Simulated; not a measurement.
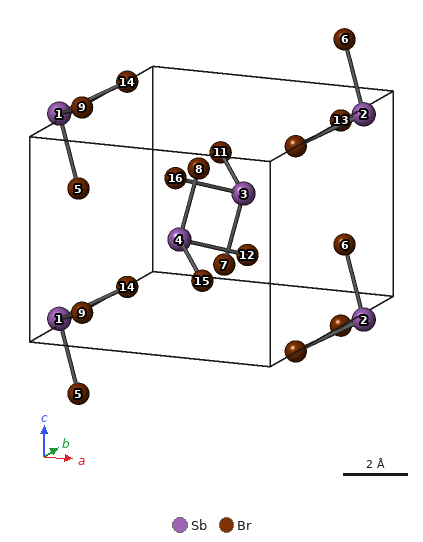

*The structure (ball-and-stick view of the cell of the calculation, seen slightly off an axis; atoms are numbered from 1 in the order of the input).*

Near neighbours in the crystal (not all of them lie inside the picture): Sb has 3 Br at 2.47 to 2.52 Å; Br has 1 Sb at 2.47 to 2.52 Å.

## Single-point calculation, with input and output: SbBr₃

- system: SbBr₃ (Pnma, 16 atoms in the cell)
- method: DFT PBE, scalar-relativistic, plane waves, PAW, no spin polarisation

The structure derives from an entry of the Crystallography Open Database. It belongs to a series of runs on one base structure; here: structure reported for this formula (Pnma, No. 62). Figures and captions count atoms from 1; the log counts them from 0 in places.

### Log
```
Engine: dft, x86_64-unknown-linux-gnu
Pseudopotentials: kind: paw
Pseudopotential: Sb, paw, valence charge 15, recommended cutoff 420 eV (normal), Sb.paw
Pseudopotential: Br, paw, valence charge 7, recommended cutoff 420 eV (normal), Br.paw
Functional definition: PBE
  parameter kappa = 0.804
  parameter beta = 0.06672455060314922
  exchange = pbe_x(kappa = kappa, mu = beta*pi^2/3)
  correlation = pbe_c(beta = beta)
Crystal: 16 atoms, lattice volume = 548.896 Å³
Basis set: ecut = 420 eV, 10729 PW (Γ), exchange–correlation on 120×144×90 points (8 copies of the dense FFT grid, shifted against one another)
Bands: 88, of which v1, the nominal top of the filled ones, is band 72 counted from 1 (71 counted from 0)
Symmetry: 8 space group operations
Space group: Pnma (ITA 62), of the structure as read, at distance tolerance 8.2e-5 Å
k-points: 12 of 16
Non-local potential: Sb, projectors of the file, l = 0: 2, l = 1: 2, l = 2: 2, l = 3: 2
Non-local potential: Br, projectors of the file, l = 0: 2, l = 1: 2, l = 2: 2
PAW form: soft (Blöchl's): semilocal exchange-correlation on the pseudo side does not see the compensation charge
PAW one-centre angular grid: Sb, 590 points (default); XC on 64 Gauss nodes
PAW one-centre angular grid: Br, 110 points (default); XC on 64 Gauss nodes
Initial density: superposition of atomic densities (neutral atoms: chi_scale 0, normalization atom), corrected by the library's trained network
Initial wavefunctions: pseudopotential atomic-orbital guess
Functional: x = pbe(κ = 0.804, μ = 0.2195149727645171), c = pbe(β = 0.06672455060314922)
SCF iter   1: F=—  HF=-59345.314295 eV  |F-HF|=—  |Δ(HF+E_count)|=         —  Δρ=1.05e-3  dr2=5.56e-3  ethr=1.77e-3  ⟨swp⟩=11.7  Hψ=5468  notcnv=0
preconditioner: auto → Resta (q_TF=auto, 2.183 Å⁻¹)  ε∞=3.8  [insulator: Δε(μ)=2.988 eV  Ē_g=9.737 eV  σ=0.100 eV  W_gap=1.00  n_scr=94 (ndim 8)  ℏωp=16.2 eV  f_vac=0.039  D(μ)=0.00/eV (n_scr^D=0)  ε∞_Penn≈3.8]
SCF iter   2: F=—  HF=-59345.325965 eV  |F-HF|=—  |Δ(HF+E_count)|=   1.17e-2  Δρ=6.84e-4  dr2=2.43e-3  ethr=3.86e-6  ⟨swp⟩=2.8  Hψ=2414  notcnv=0
SCF iter   3: F=—  HF=-59345.326274 eV  |F-HF|=—  |Δ(HF+E_count)|=   3.09e-4  Δρ=3.47e-4  dr2=5.39e-4  ethr=1.69e-6  ⟨swp⟩=2.8  Hψ=1547  notcnv=0
automatic band count: iteration 3 solves 84 bands in place of 88: the levels show a gap, and the empty bands left out lie too high to hold charge; the band table lists the bands solved (type scf.n_extra_bands for more)
SCF iter   4: F=—  HF=-59345.326592 eV  |F-HF|=—  |Δ(HF+E_count)|=   3.18e-4  Δρ=5.61e-5  dr2=1.98e-5  ethr=3.74e-7  ⟨swp⟩=2.0  Hψ=1569  notcnv=0
SCF iter   5: F=—  HF=-59345.326521 eV  |F-HF|=—  |Δ(HF+E_count)|=   7.06e-5  Δρ=2.95e-5  dr2=6.63e-6  ethr=1.37e-8  ⟨swp⟩=2.1  Hψ=1487  notcnv=0
SCF iter   6: F=—  HF=-59345.326523 eV  |F-HF|=—  |Δ(HF+E_count)|=   1.99e-6  Δρ=5.86e-6  dr2=1.98e-7  ethr=4.61e-9  ⟨swp⟩=2.6  Hψ=1591  notcnv=0
SCF iter   7: F=-59345.326523 eV  HF=-59345.326523 eV  |F-HF|=3.17e-8  |Δ(HF+E_count)|=   1.29e-7  Δρ=1.58e-6  dr2=1.44e-8  ethr=6.94e-11  ⟨swp⟩=9.7  Hψ=4763  notcnv=0
SCF 1 converged in 7 iterations: F = -59345.326523 eV  dr2 = 1.44e-8
  greatest PAW one-centre occupation: 0.996 electrons in one spin orbital (limit 2), on the Sb atom at site 3 (counted from 0), in its partial waves of l = 2
```

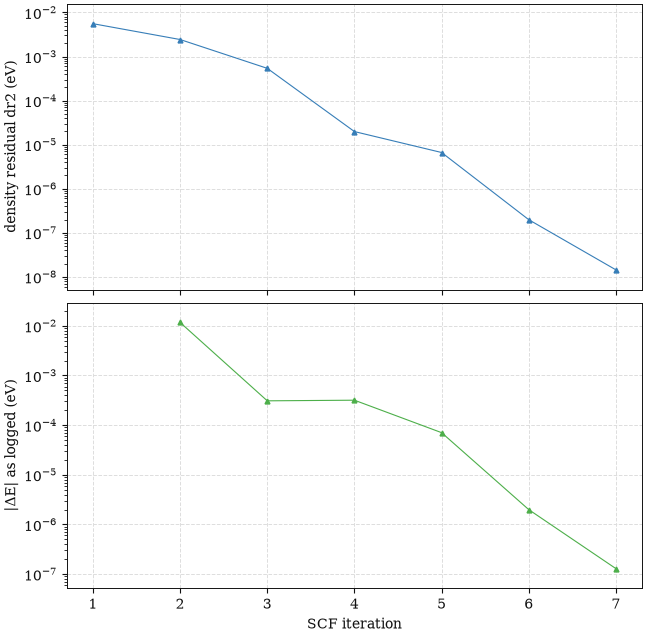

*Convergence of the self-consistent field: density residual dr2 and size of the energy change against the SCF iteration.*

The residual falls at every step.

```
SCF converged after 7 iterations
Free energy (F): -59345.326523 eV
Harris-Foulkes:  -59345.326523 eV  (|F-HF|=3.17e-8)
Internal energy: -59345.326523 eV  (E = F + TS)
E sigma→0 (E₀):  -59345.326523 eV
Fermi energy:    4.076825 eV
--- Per-component energies (eV) ---
  E_band       = -1282.515002
  E_kinetic    = 2423.468210
  E_local      = -11676.344992  (includes V_loc(G=0)·N_el)
  E_nonlocal   = 2294.602530
  E_hartree    = 4703.464645
  E_xc         = -3721.310661
  E_vxc        = -1618.665442  (∫ρ·V_xc dr)
  E_paw        = -45259.869659  (= ΣΔE_a)
  E_vpaw       = -2112.507853  (= ΣTr[D̂ρ^β])
  E_aug_tail   = -0.000007  (compensation charges beyond the density's cutoff)
  E_ewald      = -8109.336590
  E_smearing   = -0.000000  (= −TS)
  E_closure    = -0.000000  (closes the sum)
  Σ components = -59345.326523   (vs F -59345.326523, Δ=0.00e0)
--- Forces (eV/Å), atoms counted from 1 ---
  atom   1  Sb    -0.85256020     0.00000000     0.52447817
  atom   2  Sb     0.85256020    -0.00000000    -0.52447817
  atom   3  Sb     0.85256020     0.00000000     0.52447817
  atom   4  Sb    -0.85256020    -0.00000000    -0.52447817
  atom   5  Br     0.22781475     0.00000000    -0.92477497
  atom   6  Br    -0.22781475     0.00000000     0.92477497
  atom   7  Br    -0.22781475     0.00000000    -0.92477497
  atom   8  Br     0.22781475     0.00000000     0.92477497
  atom   9  Br     0.31853902    -0.34713119     0.19445791
  atom  10  Br    -0.31853902    -0.34713119    -0.19445791
  atom  11  Br    -0.31853902     0.34713119     0.19445791
  atom  12  Br     0.31853902     0.34713119    -0.19445791
  atom  13  Br    -0.31853902     0.34713119    -0.19445791
  atom  14  Br     0.31853902     0.34713119     0.19445791
  atom  15  Br     0.31853902    -0.34713119    -0.19445791
  atom  16  Br    -0.31853902    -0.34713119     0.19445791
  max |Σ_I F_I| component: 5.55e-17 eV/Å
--- Stress (GPa, compression-positive) ---
        2.472071       0.000000       0.000000
        0.000000       2.616076       0.000000
        0.000000       0.000000       4.136641
  P = ⅓ Tr σ = 3.0749 GPa (30.749 kbar)
--- Band table (eV; the first three rows and the last of 12) ---
  k-point 0: bands = ["-26.0049", "-26.0048", "-26.0043", "-26.0043", "-26.0010", "-26.0010", "-26.0007", "-26.0006", "-25.9326", "-25.9325", "-25.9321", "-25.9321", "-25.9290", "-25.9288", "-25.9288", "-25.9286", "-25.8913", "-25.8913", "-25.8912", "-25.8911", "-11.9007", "-11.5914", "-11.5862", "-11.5688", "-11.0820", "-11.0037", "-10.9288", "-10.9200", "-10.9110", "-10.8842", "-10.8495", "-10.7655", "-5.6849", "-5.3216", "-5.2252", "-5.0914", "-1.3409", "-1.0371", "-0.9700", "-0.9123", "-0.8776", "-0.7313", "-0.6795", "-0.5413", "-0.2746", "0.1245", "0.2033", "0.3325", "0.5881", "0.7763", "0.8919", "0.9542", "1.0524", "1.1000", "1.1867", "1.3074", "1.3770", "1.5828", "1.6088", "1.7273", "1.7672", "1.8446", "1.8862", "1.9529", "2.1185", "2.1798", "2.2244", "2.2561", "2.2924", "2.2963", "2.3944", "2.4431", "5.5722", "6.1176", "6.2509", "6.2747", "6.4841", "6.6211", "6.6288", "6.6319", "6.9646", "7.0354", "7.0931", "7.1196"]
  k-point 1: bands = ["-26.0048", "-26.0048", "-26.0043", "-26.0043", "-26.0010", "-26.0010", "-26.0006", "-26.0006", "-25.9325", "-25.9325", "-25.9322", "-25.9321", "-25.9289", "-25.9289", "-25.9287", "-25.9287", "-25.8913", "-25.8913", "-25.8912", "-25.8911", "-11.8441", "-11.6169", "-11.5561", "-11.5407", "-11.0509", "-11.0265", "-10.9581", "-10.9545", "-10.9455", "-10.8884", "-10.8649", "-10.7791", "-5.6422", "-5.3190", "-5.2936", "-5.1388", "-1.2504", "-1.0283", "-0.8511", "-0.8030", "-0.7716", "-0.7037", "-0.6500", "-0.3723", "-0.3375", "-0.0083", "0.2271", "0.3664", "0.7517", "0.7588", "0.9221", "1.0790", "1.1881", "1.1962", "1.3038", "1.3312", "1.3882", "1.4812", "1.5517", "1.6483", "1.7349", "1.7441", "1.8231", "1.9147", "1.9530", "2.0589", "2.1483", "2.2052", "2.2442", "2.2628", "2.2784", "2.4033", "5.7132", "6.0786", "6.1058", "6.1971", "6.2006", "6.4992", "6.5008", "6.7230", "6.7779", "6.8917", "6.9598", "7.2680"]
  k-point 2: bands = ["-26.0048", "-26.0048", "-26.0043", "-26.0043", "-26.0010", "-26.0010", "-26.0006", "-26.0006", "-25.9323", "-25.9323", "-25.9323", "-25.9323", "-25.9289", "-25.9289", "-25.9287", "-25.9287", "-25.8913", "-25.8913", "-25.8911", "-25.8911", "-11.7149", "-11.7149", "-11.5170", "-11.5170", "-11.0174", "-11.0174", "-10.9876", "-10.9876", "-10.9729", "-10.9729", "-10.8197", "-10.8197", "-5.5054", "-5.5054", "-5.2254", "-5.2254", "-1.0203", "-1.0203", "-0.9395", "-0.9395", "-0.5751", "-0.5751", "-0.4849", "-0.4849", "-0.0145", "-0.0145", "0.3270", "0.3270", "0.8602", "0.8602", "1.0169", "1.0169", "1.1029", "1.1029", "1.3484", "1.3484", "1.5039", "1.5039", "1.5360", "1.5360", "1.7442", "1.7442", "1.8191", "1.8191", "1.9592", "1.9592", "1.9899", "1.9899", "2.2211", "2.2211", "2.2335", "2.2335", "5.9479", "5.9479", "6.0375", "6.0375", "6.1276", "6.1276", "6.4498", "6.4498", "6.8408", "6.8408", "7.1931", "7.1931"]
  k-point 11: bands = ["-26.0046", "-26.0046", "-26.0046", "-26.0046", "-26.0008", "-26.0008", "-26.0008", "-26.0008", "-25.9323", "-25.9323", "-25.9323", "-25.9323", "-25.9288", "-25.9288", "-25.9288", "-25.9288", "-25.8912", "-25.8912", "-25.8912", "-25.8912", "-11.6201", "-11.6201", "-11.6201", "-11.6201", "-11.0321", "-11.0321", "-11.0321", "-11.0321", "-10.8640", "-10.8640", "-10.8640", "-10.8640", "-5.3648", "-5.3648", "-5.3648", "-5.3648", "-0.8126", "-0.8126", "-0.8126", "-0.8126", "-0.6330", "-0.6330", "-0.6330", "-0.6330", "0.0025", "0.0025", "0.0025", "0.0025", "0.9939", "0.9939", "0.9939", "0.9939", "1.1393", "1.1393", "1.1393", "1.1393", "1.5246", "1.5246", "1.5246", "1.5246", "1.8405", "1.8405", "1.8405", "1.8405", "1.9889", "1.9889", "1.9889", "1.9889", "2.2903", "2.2903", "2.2903", "2.2903", "5.8995", "5.8995", "5.8995", "5.8995", "6.4446", "6.4446", "6.4446", "6.4446", "6.8143", "6.8143", "6.8143", "6.8143"]
```

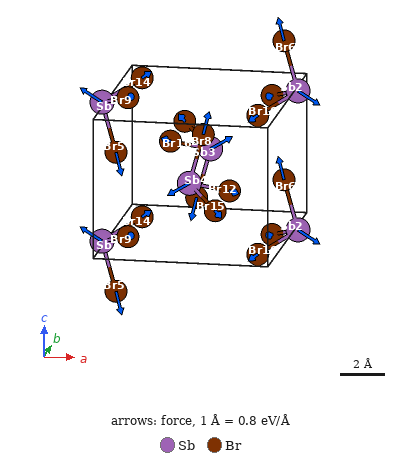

*Forces on the atoms as blue arrows (ball-and-stick view of the cell of the calculation, seen slightly off an axis; atoms are numbered from 1 in the order of the input).*

The largest act on all 4 Sb atoms (1.00 eV/Å); Br5, Br6, Br7, Br8 (0.95 eV/Å); Br9, Br10, Br11, Br12, Br13, Br14 and 2 more (0.51 eV/Å). The geometry is not a stationary point of this energy.

The run was set up as follows.

### Input
```yaml
crystal:
  lattice:
    - [8.25, 0.0, 0.0]
    - [0.0, 9.96, 0.0]
    - [0.0, 0.0, 6.68]
  atoms:
    - { symbol: Sb, position: [0.995, 0.25, 0.0267] }
    - { symbol: Sb, position: [0.005, 0.75, 0.9733] }
    - { symbol: Sb, position: [0.505, 0.75, 0.5267] }
    - { symbol: Sb, position: [0.495, 0.25, 0.4733] }
    - { symbol: Br, position: [0.075, 0.25, 0.671] }
    - { symbol: Br, position: [0.925, 0.75, 0.329] }
    - { symbol: Br, position: [0.425, 0.75, 0.171] }
    - { symbol: Br, position: [0.575, 0.25, 0.829] }
    - { symbol: Br, position: [0.184, 0.067, 0.142] }
    - { symbol: Br, position: [0.816, 0.567, 0.858] }
    - { symbol: Br, position: [0.316, 0.933, 0.642] }
    - { symbol: Br, position: [0.684, 0.433, 0.358] }
    - { symbol: Br, position: [0.816, 0.933, 0.858] }
    - { symbol: Br, position: [0.184, 0.433, 0.142] }
    - { symbol: Br, position: [0.684, 0.067, 0.358] }
    - { symbol: Br, position: [0.316, 0.567, 0.642] }
basis:
  ecutwfc: 420
kpoints:
  mp_grid: { grid: [2, 2, 4] }
hamiltonian:
  xc: pbe
scf:
  occupations: { method: gaussian, width: 0.1 }
  lower_state_search: "off"
output:
  forces: true
  stress: true
  eigenvalues: true
```

Launch command:
```bash
dft run input.yaml --threads 1 --pin off --max-ram 2560MiB --backend cpu --events-out ev --progress --plain --runs-dir out
```

### Results in brief

```json
{"quantity": "outcome", "value": "converged"}
{"quantity": "space group (tolerance 0.01 Å)", "value": "Pnma (62)"}
{"quantity": "electrons treated", "value": "144"}
{"quantity": "free energy", "value": "−59345.3265 eV"}
{"quantity": "Fermi energy", "value": "4.077 eV"}
{"quantity": "gap on the k-point mesh", "value": "2.99 eV"}
{"quantity": "pressure", "value": "3.07 GPa"}
{"quantity": "largest force (length of the vector)", "value": "1.001 eV/Å"}
{"quantity": "hardware", "value": "1 thread of Intel Xeon @ 2.50GHz (Skylake/Cascade Lake), 192 GiB of memory available, shared host"}
{"quantity": "wall time", "value": "62 s"}
{"quantity": "peak memory", "value": "0.94 GiB"}
```
